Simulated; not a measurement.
AlNi: several calculations on one system

## 1. Relaxation

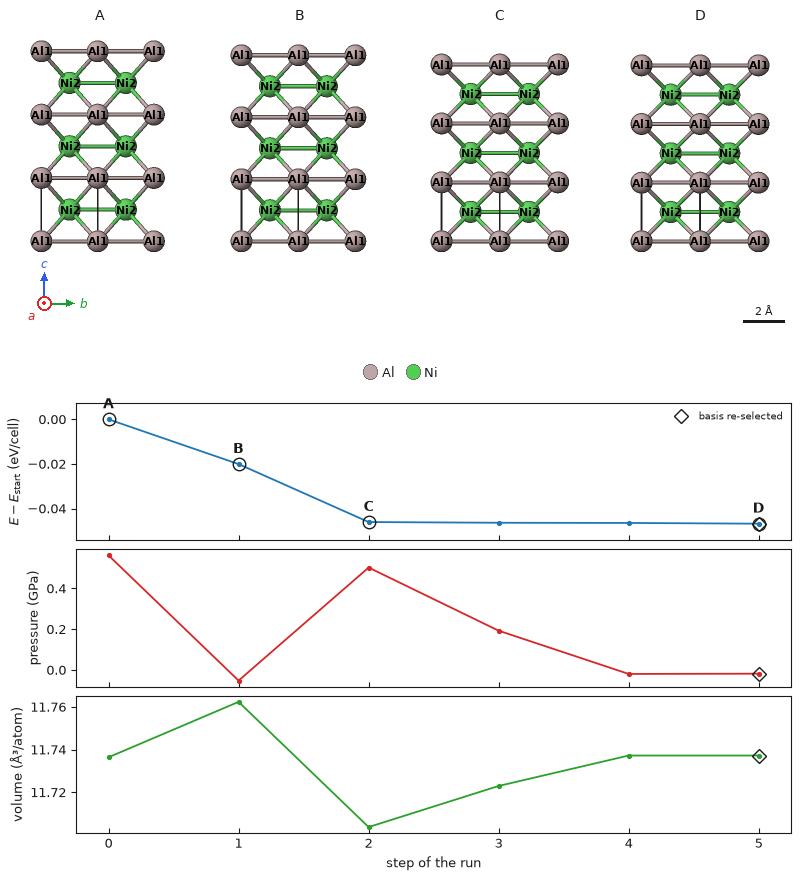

Frames of a relaxation of crystalline AlNi (set up in Cmmm), marked on the history of the run. Style: ball-and-stick. Shown: the cell of the calculation, repeated 1 × 2 × 3 with one cell outlined, along the a axis.

Method: DFT r2SCAN, scalar-relativistic, plane waves, PAW. (plane-wave cutoff 500 eV; k-point mesh 16 × 16 × 14; occupations gaussian; smearing width 0.1 eV; no spin polarisation; cell and atoms relaxed; force threshold 0.005 eV/Å; at most 80 steps)

What happens along the run?

Answer. The atoms keep their places relative to the cell (all moves are under 0.005 Å). The drawn cell changes at constant volume: a = b 2.752 → 2.860 Å (+3.9 %), c 3.099 → 2.870 Å (−7.4 %), γ 90.4° → 90.0°. Among the contacts that change: Al1–Al1 2.752 → 2.860 Å, Ni2–Ni2 2.752 → 2.860 Å, Al1–Ni2 2.493 → 2.480 Å. Within 0.06 Å the space group is P4/mmm at the start and Pm-3m at the end; at a tighter tolerance it can be lower. Over 4 accepted moves (5 points after the start) the energy falls by 46.8 meV per cell of the calculation. All forces vanish by symmetry, so only the cell relaxes. The pressure goes from 0.56 to −0.02 GPa. At 1 point the geometry stayed and the basis and grid were re-selected for the new cell (energy shift of 0.3 meV per cell of the calculation at most each time). The run took 11 min on 1 thread of AMD EPYC (Zen 3), on a shared host, peak memory 0.63 GiB. Energy changes below include the shifts from bases selected anew. From step 0 to 1: volume +0.2 %, energy −20.1 meV per cell of the calculation. From step 1 to 2: volume −0.5 %, energy −26.0 meV per cell of the calculation. From step 2 to 5: volume +0.3 %, energy −0.7 meV per cell of the calculation.

```
step  E − E(0), meV/atom  pressure, GPa  volume, Å³/atom                      note
   0                0.00           0.56           11.736                          
   1              -10.03          -0.05           11.762                          
   2              -23.02           0.50           11.704                          
   3              -23.18           0.19           11.723                          
   4              -23.22          -0.02           11.737                          
   5              -23.39          -0.02           11.737  same geometry, new basis
```

Limits of the set-up: an element that often carries a moment was run without spin polarisation.

## 2. Relaxation

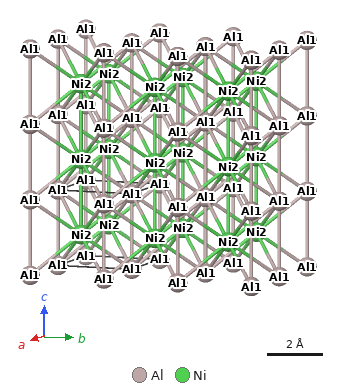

This is the input geometry for a relaxation of crystalline AlNi (set up in P4/mmm). A ball-and-stick model of the cell of the calculation, repeated 2 × 3 × 3 with one cell outlined, seen slightly off an axis.

Case: uniaxial strain along c of -3.0 %; a, b and atoms relaxed.

All numbers below come from DFT r2SCAN, scalar-relativistic, plane waves, PAW.

Input file:
```yaml
crystal:
  lattice:
    - [2.8813816922, 0.0, 0.0]
    - [0.0, 2.8813816922, 0.0]
    - [0.0, 0.0, 2.7839168236]
  atoms:
    - { symbol: Al, position: [0.0, 0.0, 0.0] }
    - { symbol: Ni, position: [0.5, 0.5, 0.5] }
basis:
  ecutwfc: 500
kpoints:
  mp_grid: { grid: [18, 18, 18] }
hamiltonian:
  xc: r2scan
scf:
  occupations: { method: gaussian, width: 0.1 }
output:
  forces: true
  stress: true
  eigenvalues: true
relax:
  adjacent_minimum: "off"
  f_tol: 0.008
  max_steps: 40
  cell: { stress_tol: 0.015, fix: [c, angles] }
```

Run as
```bash
dft run input.yaml --threads 1 --pin off --max-ram 2560MiB --backend cpu --events-out ev --progress --plain --runs-dir out
```

Q: Predict the outcome.

A: Over 3 accepted moves (5 points after the start) the energy falls by 0.5 meV per atom. All forces vanish by symmetry, so only the cell relaxes. Pressure: 2.92 GPa at the start and 1.36 GPa at the end. At 2 points the geometry stayed and the basis and grid were re-selected for the new cell (energy shift of 0.1 meV per atom at most each time). The atoms keep their places relative to the cell (all moves are under 0.005 Å). The drawn cell changes as follows: a = b 2.881 → 2.894 Å (+0.4 %), c unchanged at 2.784 Å; the volume changes by +0.9 %. Near-neighbour distances that change, for instance: Al1–Ni2 2.468 → 2.475 Å. The space group stays P4/mmm (No. 123). Cost: 5.2 min on 1 thread of Intel(R) Xeon(R) Processor @ 2.50GHz (Skylake/Cascade Lake) (shared host), peak memory 0.61 GiB.

Step by step:

```csv
step,"E − E(0), meV/atom","pressure, GPa","volume, Å³/atom",note
0,0.00,2.92,11.557,
1,-0.39,2.03,11.612,
2,-0.46,1.37,11.655,
3,-0.52,1.37,11.655,"same geometry, new basis"
4,-0.52,1.36,11.656,
5,-0.52,1.36,11.656,"same geometry, new basis"
```

Limits of the set-up: an element that often carries a moment was run without spin polarisation.

## 3. Series

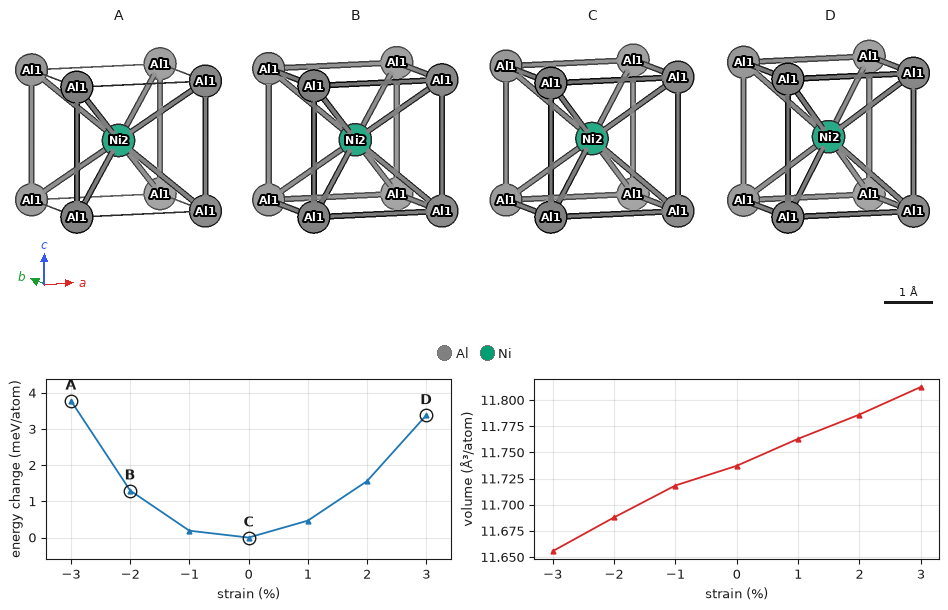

Members of a series of calculations on a crystal of AlNi (set up in P4/mmm), marked on the first curve. Style: ball-and-stick. Shown: the cell of the calculation, slightly off an axis.

All numbers below come from an electronic-structure code, DFT r2SCAN, scalar-relativistic, plane waves, PAW. Settings: plane-wave cutoff 500 eV; k-point mesh 18 × 18 × 18; occupations gaussian; smearing width 0.1 eV; no spin polarisation.

> Describe the series.

Uniaxial strain along c; a, b and atoms relaxed. A (strain −3.0 %): energy change 3.8 meV/atom, volume 11.66 Å³ per atom. B (strain −2.0 %): energy change 1.3 meV/atom, volume 11.69 Å³ per atom. C (strain 0.0 %): energy change 0.0 meV/atom, volume 11.74 Å³ per atom. D (strain 3.0 %): energy change 3.4 meV/atom, volume 11.81 Å³ per atom. The rest compares A with D. The drawn cell changes as follows: a = b 2.894 → 2.827 Å (−2.3 %), c 2.784 → 2.956 Å (+6.2 %); the volume changes by +1.3 %. Some distances before and after: Al–Al 2.784 → 2.956 Å, Ni–Ni 2.784 → 2.956 Å, Al–Al 2.894 → 2.827 Å.

Limits of the set-up: an element that often carries a moment was run without spin polarisation.
